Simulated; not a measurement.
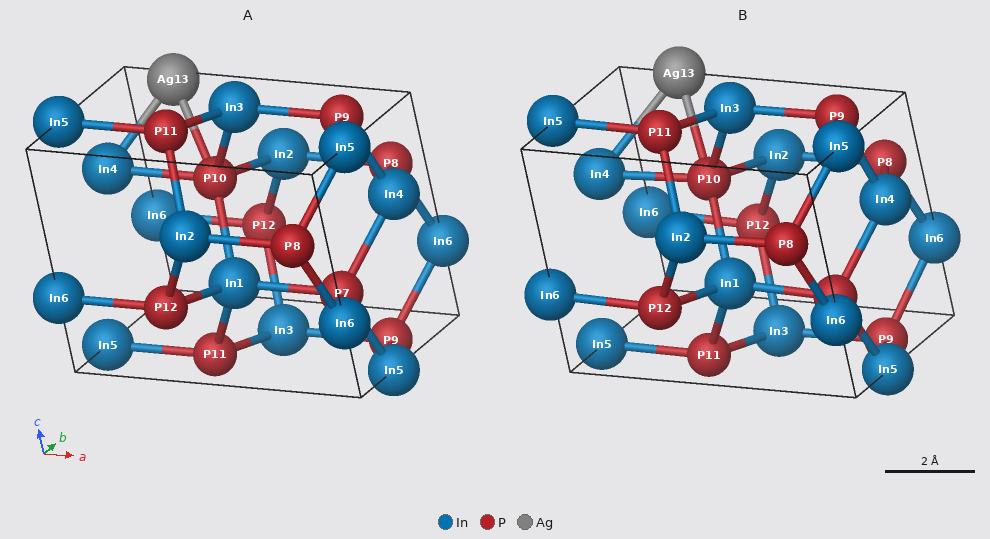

Two geometries of a defect cell of composition In6AgP6 (cell charge +1), drawn at one scale. One is the start of a relaxation, the other its converged end. A ball-and-stick model of the cell of the calculation, seen slightly off an axis.

Theory: DFT PBEsol, scalar-relativistic, plane waves, PAW. (plane-wave cutoff 420 eV; k-point mesh 2 × 2 × 2; occupations gaussian; smearing width 0.02 eV; no spin polarisation; atoms relaxed in a fixed cell; force threshold 0.02 eV/Å; at most 60 steps)

Q: Which of the two is the end point?

A: Structure B is the relaxed one. Case: Ag interstitial, charge +1, atoms relaxed. After 4 geometry steps the energy has fallen by 0.445 eV per cell of the calculation. Largest force component: 1.6 eV/Å at the start, 0.016 eV/Å at the end. Ag13 moves most: 0.33 Å roughly along [3 1 2]. Largest moves by element: Ag 0.33 Å, In 0.14 Å, P 0.09 Å. The cell stays as it was. Some distances before and after: In4–Ag13 2.518 → 2.919 Å, P12–Ag13 2.946 → 2.637 Å, In5–Ag13 2.634 → 2.919 Å, P8–Ag13 2.978 → 3.262 Å. Among the angles between lasting bonds that change: In4–Ag13–In5 107.2° → 96.4°, P11–Ag13–P12 93.5° → 103.8°, In4–P10–Ag13 58.0° → 67.9°.

Limits of the set-up: the periodic images lie only 6.8 Å apart, so the values are limited by the cell's size; the cell is charged, on a uniform background, and energies carry no finite-size correction.

Time and hardware: the PBEsol relaxation behind this (13 atoms in its input) took 37 s (wall time) on 4 threads of Intel Xeon at 2.5 GHz (Skylake/Cascade Lake), with a peak memory of 0.97 GiB. The command was `dft run input.yaml --threads 4 --pin off --max-ram 10240MiB --backend cpu --events-out ev --progress --plain --runs-dir out`. The host was shared with other jobs. The program was a development build.
